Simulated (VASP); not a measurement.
**Geometry relaxation, with input and output: Ag (part 2 of 2)**

Ag (Fm-3m, 1 atom in the cell); Kohn-Sham DFT of a periodic cell, AM05, VASP PAW PBE potentials, recommended, no spin polarisation (VASP 6.6.1); cutoff 600 eV, 11×11×11 k-mesh, fermi-dirac of 0.05 eV. The structure derives from an entry of the Crystallography Open Database.

Geometry of the input (Å; fractional positions):
```
0.0000  2.0427  2.0427
2.0427  0.0000  2.0427
2.0427  2.0427  0.0000
Ag 0.0000  0.0000  0.0000
```

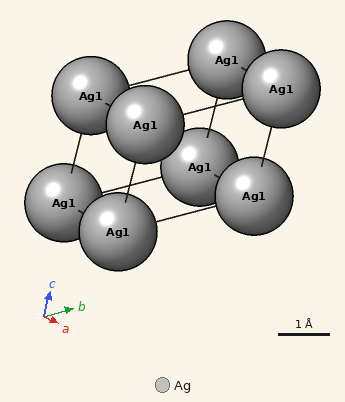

*The geometry at step 1 of the log (spheres-only view of the cell of the calculation, seen slightly off an axis; atoms are numbered from 1 in the order of the input).*

Parts of OUTCAR, continued
```
   k-points           NKPTS =     56   k-points in BZ     NKDIM =     56   number of bands    NBANDS=      9
   number of dos      NEDOS =    301   number of ions     NIONS =      1
   total plane-waves  NPLWV =  13824
   dimension x,y,z NGX =    24 NGY =   24 NGZ =   24
   dimension x,y,z NGXF=    48 NGYF=   48 NGZF=   48
   ions per type =               1
   NGX,Y,Z   is equivalent  to a cutoff of  13.81, 13.81, 13.81 a.u.
   NGXF,Y,Z  is equivalent  to a cutoff of  27.62, 27.62, 27.62 a.u.
 SYSTEM =  unknown system
   PREC   = accura    normal or accurate (medium, high low for compatibility)
   ISTART =      0    job   : 0-new  1-cont  2-samecut
   ICHARG =      2    charge: 1-file 2-atom 10-const
   ISPIN  =      1    spin polarized calculation?
   LNONCOLLINEAR =      F non collinear calculations
   LSORBIT =      F    spin-orbit coupling
   LASPH  =      T    aspherical Exc in radial PAW
   ENCUT  =  600.0 eV  44.10 Ry    6.64 a.u.   5.77  5.77  5.77*2*pi/ulx,y,z
   NELM   =    100;   NELMIN=  2; NELMDL= -5     # of ELM steps
   EDIFF  = 0.1E-06   stopping-criterion for ELM
   LREAL  =      F    real-space projection
   EDIFFG = -.2E-01   stopping-criterion for IOM
   NSW    =     60    number of steps for IOM
   IBRION =      2    ionic relax: 0-MD 1-quasi-New 2-CG
   NFREE  =      1    steps in history (QN), initial steepest desc. (CG)
   ISIF   =      3    stress and relaxation
   ISYM   =      2    0-nonsym 1-usesym 2-fastsym
   POTIM  = 0.5000    time-step for ionic-motion
   TEBEG  =    0.0;   TEEND  =   0.0 temperature during run
   PSTRESS=    0.0 pullay stress
   NELECT =      11.0000    total number of electrons
   NUPDOWN=      -1.0000    fix difference up-down
   EMIN   =  10.00;   EMAX   =-10.00  energy-range for DOS
   EFERMI =   0.00;   METHOD = LEGACY
   ISMEAR =    -1;   SIGMA  =   0.05  broadening in eV -4-tet -1-fermi 0-gaus
   EFERMI_NEDOS =   21; number of points for ismear=-14 and -15
   IALGO  =     38    algorithm
   IMIX   =      4    mixing-type and parameters
     AMIX     =   0.40;   BMIX     =  1.00
     AMIX_MAG =   1.60;   BMIX_MAG =  1.00
  volume/ion in A,a.u.               =      17.05       115.05
  Fermi-wavevector in a.u.,A,eV,Ry     =   1.414644  2.673290 27.228221  2.001218
  Thomas-Fermi vector in A             =   2.536165
   LORBIT       =      0    0 simple, 1 ext, 2 COOP (PROOUT), +10 PAW based schemes
   GGA     = AM    functional components
   LHFCALC =     F    Hartree Fock is set to
   AEXX    =    0.0000 exact exchange contribution
   IVDW    =     0    specifies the selected vdW correction
   LEPSILON=     F    determine dielectric tensor
   LRPA    =     F    only Hartree local field effects (RPA)
 conjugate gradient relaxation of ions
 non-spin polarized calculation
  energy-cutoff  :      600.00
  volume of cell :       17.05
 maximum number of plane-waves:       578
   NGX = 11   NGY = 11   NGZ = 11

--------------------------------------- Ionic step        1  -------------------------------------------

 number of electron      10.9999999 magnetization

 Free energy of the ion-electron system (eV)
  ---------------------------------------------------
  ext. energy  EPLUGINS =         0.00000000
  ---------------------------------------------------
  free energy    TOTEN  =        -3.00972277 eV

  energy without entropy =       -3.00714925  energy(sigma->0) =       -3.00843601

------------------------ aborting loop because EDIFF is reached ----------------------------------------

  FORCE on cell =-STRESS in cart. coord.  units (eV):
  Direction    XX          YY          ZZ          XY          YZ          ZX
  --------------------------------------------------------------------------------------
  -------------------------------------------------------------------------------------
  Total       -0.3088489     -0.3088489     -0.3088489      0.0000000     -0.0000000     -0.0000000
  in kB      -29.0255857    -29.0255857    -29.0255857      0.0000000     -0.0000000     -0.0000000
  external PRESSURE =     -29.0255857 kB  Pullay stress =       0.0000000 kB

 VOLUME and BASIS-vectors are now :
 -----------------------------------------------------------------------------
  energy-cutoff  :      600.00
  volume of cell :       17.05
      direct lattice vectors                 reciprocal lattice vectors
     0.000000000  2.042750000  2.042750000    -0.244768082  0.244768082  0.244768082
     2.042750000  0.000000000  2.042750000     0.244768082 -0.244768082  0.244768082
     2.042750000  2.042750000  0.000000000     0.244768082  0.244768082 -0.244768082

 POSITION                                       TOTAL-FORCE (eV/Angst)
 -----------------------------------------------------------------------------------
      0.00000      0.00000      0.00000        -0.000000     -0.000000     -0.000000
 -----------------------------------------------------------------------------------
    total drift:                                0.000000      0.000000     -0.000000

  FREE ENERGIE OF THE ION-ELECTRON SYSTEM (eV)
  ---------------------------------------------------
  free  energy   TOTEN  =        -3.0097227717 eV

  energy  without entropy=       -3.0071492483  energy(sigma->0) =       -3.00843601

--------------------------------------- Ionic step        2  -------------------------------------------

 number of electron      11.0000002 magnetization

------------------------ aborting loop because EDIFF is reached ----------------------------------------

  FORCE on cell =-STRESS in cart. coord.  units (eV):
  Direction    XX          YY          ZZ          XY          YZ          ZX
  --------------------------------------------------------------------------------------
  -------------------------------------------------------------------------------------
  Total        0.2257166      0.2257166      0.2257166     -0.0000000      0.0000000      0.0000000
  in kB       22.1899842     22.1899842     22.1899842     -0.0000000      0.0000000      0.0000000
  external PRESSURE =      22.1899842 kB  Pullay stress =       0.0000000 kB

 VOLUME and BASIS-vectors are now :
 -----------------------------------------------------------------------------
  energy-cutoff  :      600.00
  volume of cell :       16.30
      direct lattice vectors                 reciprocal lattice vectors
     0.000000000  2.012313657  2.012313657    -0.248470212  0.248470212  0.248470212
     2.012313657  0.000000000  2.012313657     0.248470212 -0.248470212  0.248470212
     2.012313657  2.012313657 -0.000000000     0.248470212  0.248470212 -0.248470212

 POSITION                                       TOTAL-FORCE (eV/Angst)
 -----------------------------------------------------------------------------------
      2.01231      2.01231      4.02463         0.000000      0.000000     -0.000000
 -----------------------------------------------------------------------------------
    total drift:                               -0.000000     -0.000000     -0.000000

  FREE ENERGIE OF THE ION-ELECTRON SYSTEM (eV)
  ---------------------------------------------------
  free  energy   TOTEN  =        -3.0119889043 eV

  energy  without entropy=       -3.0100860573  energy(sigma->0) =       -3.01103748

--------------------------------------- Ionic step        3  -------------------------------------------

 number of electron      11.0000001 magnetization

 Free energy of the ion-electron system (eV)
  ---------------------------------------------------
  ext. energy  EPLUGINS =         0.00000000
  ---------------------------------------------------
  free energy    TOTEN  =        -3.01398355 eV

  energy without entropy =       -3.01185309  energy(sigma->0) =       -3.01291832

 E-fermi :   8.8342     XC(G=0): -12.5378     alpha+bet :-13.8330

 val. band max:        8.7673846425   @ k =  -0.4545   0.0909   0.0000
 cond. band min:       8.9009190419   @ k =   0.4545   0.3636   0.0000
 fundamental gap:      0.1335343994
 Fermi energy:         8.8341687472

 k-point     1 :       0.0000    0.0000    0.0000
  band No.  band energies     occupation
      1       0.6175      2.00000
      2       3.7604      2.00000
      3       3.7604      2.00000
      4       3.7604      2.00000
      5       4.8551      2.00000
      6       4.8551      2.00000
      7      24.6501      0.00000
      8      28.4297      0.00000
      9      28.4297      0.00000

 k-point     2 :       0.0909    0.0000    0.0000
  band No.  band energies     occupation
      1       0.8786      2.00000
      2       3.7008      2.00000
      3       3.8321      2.00000
      4       3.8321      2.00000
      5       4.8291      2.00000
      6       4.8291      2.00000
      7      24.6538      0.00000
      8      26.6073      0.00000
      9      28.5553      0.00000

 k-point     3 :       0.1818    0.0000    0.0000
  band No.  band energies     occupation
      1       1.5613      2.00000
      2       3.6536      2.00000
      3       3.9609      2.00000
      4       3.9609      2.00000
      5       4.8372      2.00000
      6       4.8372      2.00000
      7      22.5588      0.00000
      8      25.5589      0.00000
      9      28.7528      0.00000

 k-point     4 :       0.2727    0.0000    0.0000
  band No.  band energies     occupation
      1       2.1330      2.00000
      2       3.9527      2.00000
      3       3.9527      2.00000
      4       4.2114      2.00000
      5       5.0587      2.00000
      6       5.0587      2.00000
      7      19.0673      0.00000
      8      25.1177      0.00000
      9      28.4741      0.00000

 k-point     5 :       0.3636    0.0000    0.0000
  band No.  band energies     occupation
      1       2.1664      2.00000
      2       3.8370      2.00000
      3       3.8370      2.00000
      4       5.4084      2.00000
      5       5.4084      2.00000
      6       5.8048      2.00000
      7      15.6558      0.00000
      8      24.4003      0.00000
      9      27.5751      0.00000

 [... the levels of 18 k-points are left out ...]

 k-point    24 :      -0.1818    0.1818    0.0000
  band No.  band energies     occupation
      1       2.7210      2.00000
      2       3.3293      2.00000
      3       3.9729      2.00000
      4       4.4050      2.00000
      5       4.4404      2.00000
      6       6.0188      2.00000
      7      20.7339      0.00000
      8      21.1739      0.00000
      9      27.4122      0.00000

 [... further k-points ...]

------------------------ aborting loop because EDIFF is reached ----------------------------------------

  FORCE on cell =-STRESS in cart. coord.  units (eV):
  Direction    XX          YY          ZZ          XY          YZ          ZX
  --------------------------------------------------------------------------------------
  -------------------------------------------------------------------------------------
  Total       -0.0005008     -0.0005008     -0.0005008      0.0000000      0.0000000     -0.0000000
  in kB       -0.0483535     -0.0483535     -0.0483535      0.0000000      0.0000000     -0.0000000
  external PRESSURE =      -0.0483535 kB  Pullay stress =       0.0000000 kB

 VOLUME and BASIS-vectors are now :
 -----------------------------------------------------------------------------
  energy-cutoff  :      600.00
  volume of cell :       16.59
      direct lattice vectors                 reciprocal lattice vectors
     0.000000000  2.024417979  2.024417979    -0.246984568  0.246984568  0.246984568
     2.024417979  0.000000000  2.024417979     0.246984568 -0.246984568  0.246984568
     2.024417979  2.024417979 -0.000000000     0.246984568  0.246984568 -0.246984568

 POSITION                                       TOTAL-FORCE (eV/Angst)
 -----------------------------------------------------------------------------------
      0.00000      0.00000     -0.00000         0.000000      0.000000     -0.000000
 -----------------------------------------------------------------------------------
    total drift:                               -0.000000      0.000000     -0.000000

  FREE ENERGIE OF THE ION-ELECTRON SYSTEM (eV)
  ---------------------------------------------------
  free  energy   TOTEN  =        -3.0139835477 eV

  energy  without entropy=       -3.0118530943  energy(sigma->0) =       -3.01291832

 reached required accuracy - stopping structural energy minimisation
```

CONTCAR
```
Ag
   1.00000000000000
     0.0000000000000000    2.0244179790349568    2.0244179790349568
     2.0244179790349568    0.0000000000000000    2.0244179790349568
     2.0244179790349568    2.0244179790349568   -0.0000000000000000
  Ag
     1
Direct
     0.0000000000000000    0.0000000000000000    0.0000000000000000

  0.00000000E+00  0.00000000E+00  0.00000000E+00
```

Trajectory as extended XYZ (Å, eV, eV/Å), 3 frames, from step=0 to step=2
```
1
Lattice="0.0000 2.0427 2.0427 2.0427 0.0000 2.0427 2.0427 2.0427 0.0000" Properties=species:S:1:pos:R:3:forces:R:3 step=0 energy=-3.00972
Ag    0.0000    0.0000    0.0000    0.0000   0.0000   0.0000
1
Lattice="0.0000 2.0123 2.0123 2.0123 0.0000 2.0123 2.0123 2.0123 -0.0000" Properties=species:S:1:pos:R:3:forces:R:3 step=1 energy=-3.01199
Ag    2.0123    2.0123    4.0246    0.0000   0.0000   0.0000
1
Lattice="0.0000 2.0244 2.0244 2.0244 0.0000 2.0244 2.0244 2.0244 -0.0000" Properties=species:S:1:pos:R:3:forces:R:3 step=2 energy=-3.01398
Ag    0.0000    0.0000    0.0000    0.0000   0.0000   0.0000
```

Launch command: `mpirun -np 1 vasp_std > vasp.out`.
